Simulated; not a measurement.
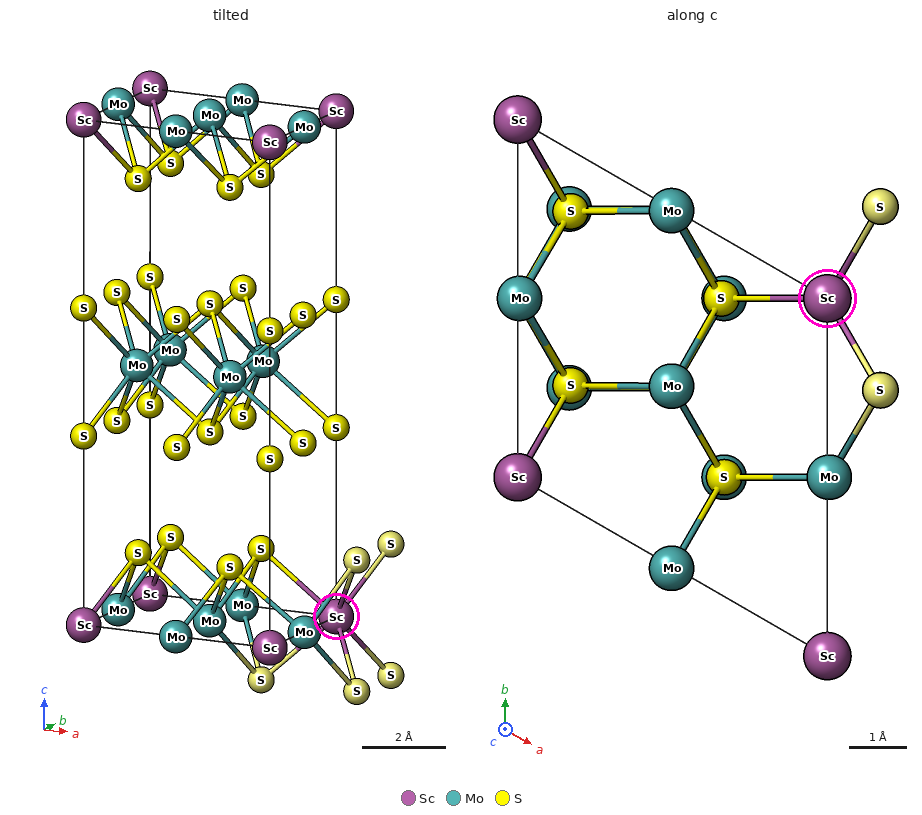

Shown here is a ball-and-stick view of the crystal, taken slightly off an axis and along the c axis. The simulation cell is drawn as a box. The neighbours of the ringed atom that lie outside the box are added in fainter colours.

The composition is ScMo$_{7}$S$_{16}$.

Question: What surrounds each Mo atom?

Answer: Each Mo has six S in a trigonal prismatic arrangement at about 2.4 Å. Some metal-metal contacts may not be counted.

Question: Describe the circled atom and its bonds.

Answer: It is the only scandium atom in the cell, bonded to six S in a trigonal prismatic arrangement at about 2.5 Å.

Question: Is the bonded network molecular, chain-like, layered or three-dimensional?

Answer: The contacts within bonding distance build ScMo3S8 and MoS2 layers parallel to (001).

Origin of the cell: a structure as deposited in the Crystallography Open Database, repeated into a supercell with a point defect put in. The atoms were relaxed in a fixed cell with the program, DFT, PBE, plane-wave PAW, scalar-relativistic.

At this level of theory the run's own cell isn't at rest (compressed, at 5 GPa), so its distances can differ from those at equilibrium, the more so the softer the solid.

The run behind this (24 atoms in its input) needed 2.5 min of wall time on 4 threads of Arm Neoverse V2, with a peak memory of 1.9 GiB. Launch command: `dft run input.yaml --threads 4 --pin off --max-ram 8192MiB --backend cpu --events-out ev --progress --plain --runs-dir out`. The host was shared, so the time is rough. The program was a development build.
